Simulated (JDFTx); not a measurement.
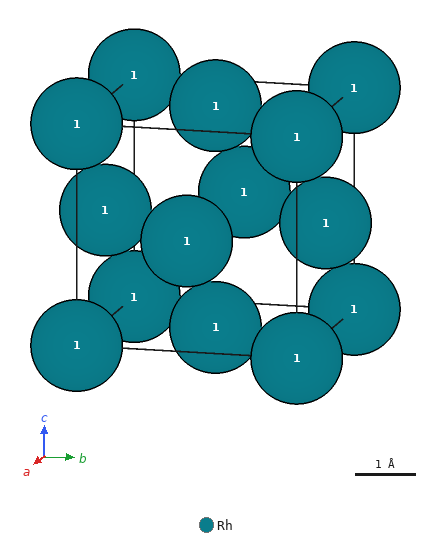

The starting structure (spheres-only view of the cell 4 times as large as that of the calculation, set on its symmetry axes, seen slightly off an axis; atoms are numbered from 1 in the order of the input).

## Run report: Rh, geometry relaxation

The run: geometry relaxation of Rh (Fm-3m, 1 atom in the cell). Method and program: Kohn-Sham DFT of a periodic cell, PBE with D3(BJ), PseudoDojo-SR-PBE-0.5-standard, no spin polarisation (JDFTx 1.7.0 (patched build)).

The structure derives from an entry of the Crystallography Open Database.

## Log
```
*************** JDFTx 1.7.0 (patched build) ***************

Input parsed successfully to the following command list (including defaults):
[... the input with its defaults ...]

---------- Setting up symmetries ----------

Found 48 point-group symmetries of the bravais lattice
Found 48 space-group symmetries with basis
Applied RMS atom displacement 0 bohrs to make symmetries exact.

---------- Initializing the Grid ----------
R =
[            0      3.58642      3.58642  ]
[      3.58642            0      3.58642  ]
[      3.58642      3.58642            0  ]
unit cell volume = 92.2597
G =
[   -0.87597    0.87597    0.87597  ]
[    0.87597   -0.87597    0.87597  ]
[    0.87597    0.87597   -0.87597  ]
Minimum fftbox size, Smin = [  32  32  32  ]
Chosen fftbox size, S = [  32  32  32  ]

---------- Exchange Correlation functional ----------
Initalized PBE GGA exchange.
Initalized PBE GGA correlation.

---------- Setting up pseudopotentials ----------
Width of ionic core gaussian charges (only for fluid interactions / plotting) set to 0

Reading pseudopotential file 'pseudo/Rh.upf':
  'Rh' pseudopotential, 'PBE' functional
  Generated using ONCVPSP code by D. R. Hamann
  17 valence electrons, 4 orbitals, 6 projectors, 1001 radial grid points, with lMax = 2
    4S    l: 0   occupation:  2.0   eigenvalue: -3.031635
    4P    l: 1   occupation:  6.0   eigenvalue: -1.852936
    4D    l: 2   occupation:  8.0   eigenvalue: -0.218303
    5S    l: 0   occupation:  1.0   eigenvalue: -0.158036
  Core radius for overlap checks: 1.34 bohrs.

Initialized 1 species with 1 total atoms.

Folded 1 k-points by 12x12x12 to 1728 k-points.

---------- Setting up k-points, bands, fillings ----------
Reduced to 72 k-points under symmetry.
Computing the number of bands and number of electrons
Calculating initial fillings.
nElectrons:  17.000000   nBands: 14   nStates: 72

----- Setting up reduced wavefunction bases (one per k-point) -----
average nbasis = 1285.711 , ideal nbasis = 1286.131

Initializing DFT-D3(BJ) calculator:
	Parameters set for gga-PBE functional
	s6:  1.000  s8:  0.787
	a1:  0.429  a2:  4.441
	Per-atom parameters loaded for:
	Rh:  sqrtQ[a0]:  5.657  Rcov[a0]:  2.135  CN: [ 0.00 1.90 2.97 ]

---------- Setting up ewald sum ----------
Optimum gaussian width for ewald sums = 1.828365 bohr.
Real space sum over 2197 unit cells with max indices [  6  6  6  ]
Reciprocal space sum over 2197 terms with max indices [  6  6  6  ]

Computing DFT-D3 correction:
# coordination-number Rh 10.862
# diagonal-C6 Rh 244.66
EvdW_6 =   -0.013194
EvdW_8 =   -0.010740

---------- Allocating electronic variables ----------
Initializing wave functions:  linear combination of atomic orbitals
Note: number of bands (14) exceeds available atomic orbitals (10)
Rh pseudo-atom occupations:   s ( 2 0 )  p ( 6 )  d ( 9 )
	FillingsUpdate:  mu: +0.725334335  nElectrons: 17.000000
LCAOMinimize: Iter:   0  F: -110.8226813915790103  |grad|_K:  5.384e-03  alpha:  1.000e+00
	FillingsUpdate:  mu: +0.840159875  nElectrons: 17.000000
LCAOMinimize: Iter:   1  F: -110.9372526507340950  |grad|_K:  1.417e-04  alpha:  5.130e-01  linmin: -2.887e-01  cgtest:  8.942e-01
LCAOMinimize: Encountered beta<0, resetting CG.
[... 6 lines of inner loops ...]
LCAOMinimize: Iter:   4  F: -110.9373258452436488  |grad|_K:  2.187e-07  alpha:  5.051e-01  linmin:  6.002e-06  cgtest: -1.615e-05
	FillingsUpdate:  mu: +0.843017466  nElectrons: 17.000000
LCAOMinimize: Iter:   5  F: -110.9373258455534312  |grad|_K:  6.684e-09  alpha:  9.350e-01  linmin:  1.647e-01  cgtest: -8.920e-01
LCAOMinimize: Converged (|Delta F|<1.000000e-06 for 2 iters).

--------- Lattice Minimization ---------

Computing DFT-D3 correction:
# coordination-number Rh 10.862
# diagonal-C6 Rh 244.66
EvdW_6 =   -0.013194
EvdW_8 =   -0.010740

-------- Electronic minimization -----------
Will mix electronic density at each iteration.
	FillingsUpdate:  mu: +0.843017466  nElectrons: 17.000000
	FillingsUpdate:  mu: +0.841162370  nElectrons: 17.000000
SCF: Cycle:  0   F: -110.952722393548100   dF: -1.540e-02   |Residual|: 1.977e-02   |deigs|: 1.024e+00
	FillingsUpdate:  mu: +0.839924487  nElectrons: 17.000000
SCF: Cycle:  1   F: -110.952844272930420   dF: -1.219e-04   |Residual|: 1.046e-02   |deigs|: 9.151e-03
	FillingsUpdate:  mu: +0.839464429  nElectrons: 17.000000
SCF: Cycle:  2   F: -110.952850208502483   dF: -5.936e-06   |Residual|: 1.139e-03   |deigs|: 1.050e-03
	FillingsUpdate:  mu: +0.839369892  nElectrons: 17.000000
SCF: Cycle:  3   F: -110.952850936011245   dF: -7.275e-07   |Residual|: 6.249e-04   |deigs|: 2.959e-04
	FillingsUpdate:  mu: +0.839354236  nElectrons: 17.000000
SCF: Cycle:  4   F: -110.952851034470200   dF: -9.846e-08   |Residual|: 1.391e-04   |deigs|: 1.526e-04
	FillingsUpdate:  mu: +0.839364109  nElectrons: 17.000000
SCF: Cycle:  5   F: -110.952851055214168   dF: -2.074e-08   |Residual|: 3.457e-05   |deigs|: 1.040e-04
	FillingsUpdate:  mu: +0.839370901  nElectrons: 17.000000
SCF: Cycle:  6   F: -110.952851059372151   dF: -4.158e-09   |Residual|: 2.630e-05   |deigs|: 8.838e-05
	FillingsUpdate:  mu: +0.839369617  nElectrons: 17.000000
SCF: Cycle:  7   F: -110.952851060520103   dF: -1.148e-09   |Residual|: 1.333e-05   |deigs|: 8.791e-05
	FillingsUpdate:  mu: +0.839367500  nElectrons: 17.000000
SCF: Cycle:  8   F: -110.952851060841880   dF: -3.218e-10   |Residual|: 2.723e-06   |deigs|: 7.483e-05
	FillingsUpdate:  mu: +0.839367676  nElectrons: 17.000000
SCF: Cycle:  9   F: -110.952851060920565   dF: -7.869e-11   |Residual|: 7.811e-07   |deigs|: 6.732e-05
SCF: Converged (|Delta E|<1.000000e-09 for 2 iters).

Setting wave functions to eigenvectors of Hamiltonian

Computing DFT-D3 correction:
# coordination-number Rh 10.862
# diagonal-C6 Rh 244.66
EvdW_6 =   -0.013194
EvdW_8 =   -0.010740
# Lattice vectors:
R =
[            0      3.58642      3.58642  ]
[      3.58642            0      3.58642  ]
[      3.58642      3.58642            0  ]
unit cell volume = 92.2597

# Strain tensor in Cartesian coordinates:
[            0            0            0  ]
[            0            0            0  ]
[            0            0            0  ]

# Stress tensor in Cartesian coordinates [Eh/a0^3]:
[  9.90437e-06            0            0  ]
[            0  9.90437e-06            0  ]
[            0            0  9.90437e-06  ]

# Ionic positions in cartesian coordinates:
ion Rh   0.000000000000000   0.000000000000000   0.000000000000000 1

# Forces in Cartesian coordinates:
force Rh  -0.000000000000000  -0.000000000000000   0.000000000000000 1

# Energy components:
   Eewald =      -92.3641367413328851
       EH =       18.8075552485374686
     Eloc =      -70.7480223615463757
      Enl =        7.1547086136271547
     EvdW =       -0.0239340325336317
      Exc =      -18.9264162862269174
 Exc_core =        6.3598244659348291
       KE =       38.7878764935551175
-------------------------------------
     Etot =     -110.9525445999852735
       TS =        0.0003064609352898
-------------------------------------
        F =     -110.9528510609205654

LatticeMinimize: Iter:   0  F: -110.952851060920565  |grad|_K:  3.503e-04

#--- Lowdin population analysis ---
# oxidation-state Rh +0.097

Computing DFT-D3 correction:
# coordination-number Rh 10.864
# diagonal-C6 Rh 244.66
EvdW_6 =   -0.013196
EvdW_8 =   -0.010741

-------- Electronic minimization -----------
Will mix electronic density at each iteration.
	FillingsUpdate:  mu: +0.839367676  nElectrons: 17.000000
	FillingsUpdate:  mu: +0.839517618  nElectrons: 17.000000
SCF: Cycle:  0   F: -110.952851175429302   dF: -5.900e-09   |Residual|: 1.039e-05   |deigs|: 3.817e-05
	FillingsUpdate:  mu: +0.839514861  nElectrons: 17.000000
SCF: Cycle:  1   F: -110.952851177407908   dF: -1.979e-09   |Residual|: 9.972e-06   |deigs|: 3.958e-05
	FillingsUpdate:  mu: +0.839512547  nElectrons: 17.000000
SCF: Cycle:  2   F: -110.952851177514944   dF: -1.070e-10   |Residual|: 2.312e-06   |deigs|: 4.175e-05
	FillingsUpdate:  mu: +0.839513577  nElectrons: 17.000000
SCF: Cycle:  3   F: -110.952851177498061   dF: +1.688e-11   |Residual|: 5.084e-06   |deigs|: 3.469e-05
	FillingsUpdate:  mu: +0.839512312  nElectrons: 17.000000
SCF: Cycle:  4   F: -110.952851177520913   dF: -2.285e-11   |Residual|: 1.179e-06   |deigs|: 3.687e-05
	FillingsUpdate:  mu: +0.839512522  nElectrons: 17.000000
SCF: Cycle:  5   F: -110.952851177522206   dF: -1.293e-12   |Residual|: 1.837e-07   |deigs|: 2.574e-05
SCF: Converged (|Delta E|<1.000000e-09 for 2 iters).

Setting wave functions to eigenvectors of Hamiltonian

Computing DFT-D3 correction:
# coordination-number Rh 10.864
# diagonal-C6 Rh 244.66
EvdW_6 =   -0.013196
EvdW_8 =   -0.010741
# Lattice vectors:
R =
[            0      3.58626      3.58626  ]
[      3.58626            0      3.58626  ]
[      3.58626      3.58626            0  ]
unit cell volume = 92.2474

# Strain tensor in Cartesian coordinates:
[ -4.47539e-05            0            0  ]
[            0 -4.47539e-05            0  ]
[            0            0 -4.47539e-05  ]

# Stress tensor in Cartesian coordinates [Eh/a0^3]:
[   8.6482e-06            0            0  ]
[            0   8.6482e-06            0  ]
[            0            0   8.6482e-06  ]

# Ionic positions in cartesian coordinates:
ion Rh   0.000000000000000   0.000000000000000   0.000000000000000 1

# Forces in Cartesian coordinates:
force Rh   0.000000000000000   0.000000000000000  -0.000000000000000 1

# Energy components:
   Eewald =      -92.3682705807219833
       EH =       18.8055747830198285
     Eloc =      -70.7420228023726168
      Enl =        7.1547409249740781
     EvdW =       -0.0239373816604929
      Exc =      -18.9264883463629943
 Exc_core =        6.3598244645930988
       KE =       38.7880341358178242
-------------------------------------
     Etot =     -110.9525448027132626
       TS =        0.0003063748089379
-------------------------------------
        F =     -110.9528511775222057

LatticeMinimize: Iter:   1  F: -110.952851177522206  |grad|_K:  3.058e-04  alpha:  1.000e+00  linmin: -1.000e+00

#--- Lowdin population analysis ---
# oxidation-state Rh +0.097

Computing DFT-D3 correction:
# coordination-number Rh 10.871
# diagonal-C6 Rh 244.66
EvdW_6 =   -0.013208
EvdW_8 =   -0.010751

-------- Electronic minimization -----------
Will mix electronic density at each iteration.
	FillingsUpdate:  mu: +0.839512522  nElectrons: 17.000000
	FillingsUpdate:  mu: +0.840494978  nElectrons: 17.000000
SCF: Cycle:  0   F: -110.952851513102786   dF: -3.204e-07   |Residual|: 1.184e-04   |deigs|: 1.143e-05
	FillingsUpdate:  mu: +0.840465246  nElectrons: 17.000000
SCF: Cycle:  1   F: -110.952851533623431   dF: -2.052e-08   |Residual|: 2.459e-05   |deigs|: 3.164e-05
	FillingsUpdate:  mu: +0.840460983  nElectrons: 17.000000
SCF: Cycle:  2   F: -110.952851534373352   dF: -7.499e-10   |Residual|: 6.980e-06   |deigs|: 9.521e-06
	FillingsUpdate:  mu: +0.840462682  nElectrons: 17.000000
SCF: Cycle:  3   F: -110.952851534446225   dF: -7.287e-11   |Residual|: 2.394e-06   |deigs|: 5.772e-06
SCF: Converged (|Delta E|<1.000000e-09 for 2 iters).

Setting wave functions to eigenvectors of Hamiltonian

Computing DFT-D3 correction:
# coordination-number Rh 10.871
# diagonal-C6 Rh 244.66
EvdW_6 =   -0.013208
EvdW_8 =   -0.010751
# Lattice vectors:
R =
[            0       3.5852       3.5852  ]
[       3.5852            0       3.5852  ]
[       3.5852       3.5852            0  ]
unit cell volume = 92.1662

# Strain tensor in Cartesian coordinates:
[  -0.00033819            0            0  ]
[            0  -0.00033819            0  ]
[            0            0  -0.00033819  ]

# Stress tensor in Cartesian coordinates [Eh/a0^3]:
[  1.01347e-07            0            0  ]
[            0  1.01347e-07            0  ]
[            0            0  1.01347e-07  ]

# Ionic positions in cartesian coordinates:
ion Rh   0.000000000000000   0.000000000000000   0.000000000000000 1

# Forces in Cartesian coordinates:
force Rh  -0.000000000000000   0.000000000000000   0.000000000000000 1

# Energy components:
   Eewald =      -92.3953839730573492
       EH =       18.7925876024201557
     Eloc =      -70.7026810977045415
      Enl =        7.1549577927459111
     EvdW =       -0.0239593462040968
      Exc =      -18.9269610527551251
 Exc_core =        6.3598244547032516
       KE =       38.7890698973180221
-------------------------------------
     Etot =     -110.9525457225337846
       TS =        0.0003058119124401
-------------------------------------
        F =     -110.9528515344462249

LatticeMinimize: Iter:   2  F: -110.952851534446225  |grad|_K:  3.580e-06  alpha:  1.000e+00  linmin: -1.000e+00
LatticeMinimize: Converged (|Delta F|<1.000000e-06 for 2 iters).

#--- Lowdin population analysis ---
# oxidation-state Rh +0.097

Dumping 'run.eigStats' ...
	eMin: -2.061276 at state 0 ( [ +0.000000 +0.000000 +0.000000 ] spin 0 )
	HOMO: +0.837454 at state 38 ( [ +0.000000 +0.333333 -0.333333 ] spin 0 )
	mu  : +0.840463
	LUMO: +0.841615 at state 20 ( [ +0.000000 +0.166667 +0.333333 ] spin 0 )
	eMax: +1.794946 at state 71 ( [ +0.250000 +0.500000 -0.250000 ] spin 0 )
	HOMO-LUMO gap: +0.004162
	Optical gap  : +0.006963 at state 20 ( [ +0.000000 +0.166667 +0.333333 ] spin 0 )
Done!
```

## Trajectory as extended XYZ (Å, eV, eV/Å), 3 frames, from step=0 to step=2
```
1
Lattice="0.0000 1.8979 1.8979 1.8979 0.0000 1.8979 1.8979 1.8979 0.0000" Properties=species:S:1:pos:R:3:forces:R:3 step=0 energy=-3019.18089
Rh    0.0000    0.0000    0.0000    0.0000   0.0000   0.0000
1
Lattice="0.0000 1.8978 1.8978 1.8978 0.0000 1.8978 1.8978 1.8978 0.0000" Properties=species:S:1:pos:R:3:forces:R:3 step=1 energy=-3019.18089
Rh    0.0000    0.0000    0.0000    0.0000   0.0000   0.0000
1
Lattice="0.0000 1.8972 1.8972 1.8972 0.0000 1.8972 1.8972 1.8972 0.0000" Properties=species:S:1:pos:R:3:forces:R:3 step=2 energy=-3019.18090
Rh    0.0000    0.0000    0.0000    0.0000   0.0000   0.0000
```

This output came from the following input.

## The input
```
lattice \
    0.0000000000     3.5864167256     3.5864167256 \
    3.5864167256     0.0000000000     3.5864167256 \
    3.5864167256     3.5864167256     0.0000000000
coords-type Cartesian
ion Rh     0.0000000000     0.0000000000     0.0000000000 1

ion-species pseudo/Rh.upf
elec-cutoff 44
elec-ex-corr gga-PBE
van-der-waals D3BJ
kpoint-folding 12 12 12
elec-smearing Fermi 0.0018374661
elec-n-bands 14
electronic-SCF nIterations 100 energyDiffThreshold 1e-09
electronic-minimize nIterations 30 energyDiffThreshold 1e-7
forces-output-coords Cartesian
lattice-minimize nIterations 40 energyDiffThreshold 1e-6

dump-name run.$VAR
dump End Ecomponents EigStats BandEigs Kpoints Forces Stress
```

Run as:
```bash
jdftx -c 1 -i Rh.in -o Rh.out
```

## Summary

| quantity | value |
| --- | --- |
| outcome | converged |
| space group (tolerance 0.01 Å) | Fm-3m (225) |
| electrons treated | 17 |
| free energy | −3019.1809 eV |
| Fermi energy | 22.870 eV |
| gap on the k-point mesh | none (metallic) |
| pressure | 0.00 GPa |
| final volume | 13.66 Å³ |
| largest force (length of the vector) at the end | under 0.001 eV/Å |
| final cell | a = 2.683 Å, b = 2.683 Å, c = 2.683 Å, α = 60.00°, β = 60.00°, γ = 60.00° |
| hardware | 1 thread of AMD EPYC (Zen 3), 16 GiB of memory available, shared host |
| wall time | 33 s |
| peak memory | 0.08 GiB |
